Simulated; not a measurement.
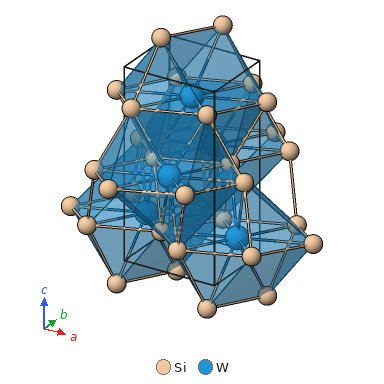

System: Si₂W, space group P6_222 (No. 180). The picture shows the cell.

Starting cell:
```xyz
9
Lattice="4.5761 0.0000 0.0000 -2.2880 3.9630 0.0000 0.0000 0.0000 6.6033" Properties=species:S:1:pos:R:3 pbc="T T T"
Si    2.2880    2.6646    3.3017
Si   -1.1636    3.3138    5.5028
Si    1.1636    3.3138    1.1006
Si    0.0000    1.2984    3.3017
Si    3.4516    0.6492    5.5028
Si    1.1245    0.6492    1.1006
W    -1.1440    1.9815    1.1006
W     1.1440    1.9815    5.5028
W     2.2880    0.0000    3.3017
```

Computed with an electronic-structure code: one atom of a crystal moved along a line, all else fixed, by plane-wave density functional theory with PAW datasets, free energies less that of the undisturbed cell, pressure positive in compression; scalar-relativistic. Level: PBEsol, no spin polarisation.

- wave cutoff: 420 eV
- k mesh: 12×12×6
- occupations: Gaussian
- smearing width: 0.15 eV
- k shift: (0, 0, 0) (mesh steps)
- start: relaxed
- moved atom: 7
- direction: (−0.4446, 0.2655, 0.8555) (Cartesian unit vector)

Predict the energy change, force along the direction (sum over moved atoms) and pressure against displacement. The displacement takes the values −0.2000, −0.0667, 0.0000, 0.1333 Å.

The energy rises on both sides of the starting structure, which is therefore the lowest of these points. The energy change is 0.4228 eV/cell at displacement −0.2000 Å and 0.1871 eV/cell at 0.1333 Å; the lowest computed point is at displacement 0.0000 Å (0.0000 eV/cell). The force along the direction (sum over moved atoms) falls from 4.22 eV/Å at displacement −0.2000 Å to −2.80 eV/Å at 0.1333 Å, and changes sign near 0.00 Å. The pressure goes from 1.773 GPa at displacement −0.2000 Å to 0.787 GPa at 0.1333 Å, not monotonically, with a low of −0.010 GPa at 0.0000 Å.

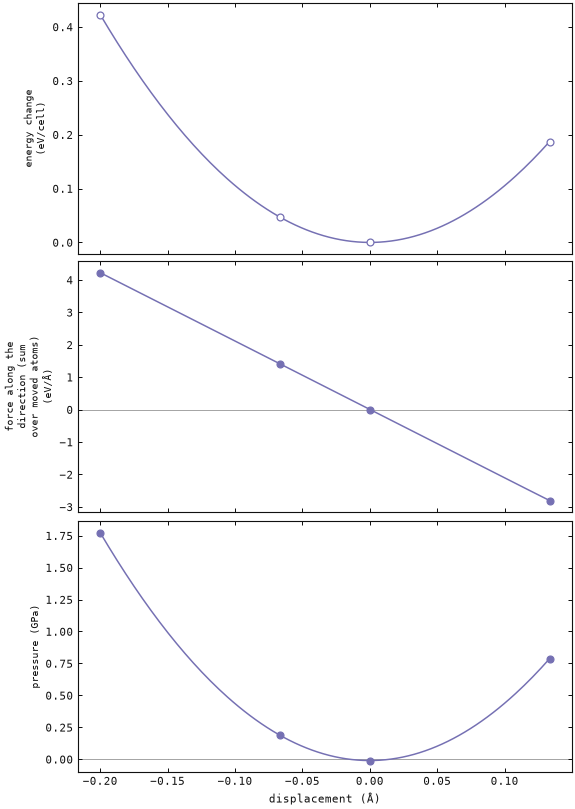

Cost: 4 of the runs behind this (PBEsol single point; inputs of 9 atoms) took 12 to 77 s of wall time each, on 2 threads of Intel Xeon Platinum 8175M (Skylake/Cascade Lake). Launch command: `dft run input.yaml --threads 2 --pin off --max-ram 5120MiB --backend cpu --events-out ev --progress --plain --runs-dir out`. The hosts were shared, and the program was a development build.
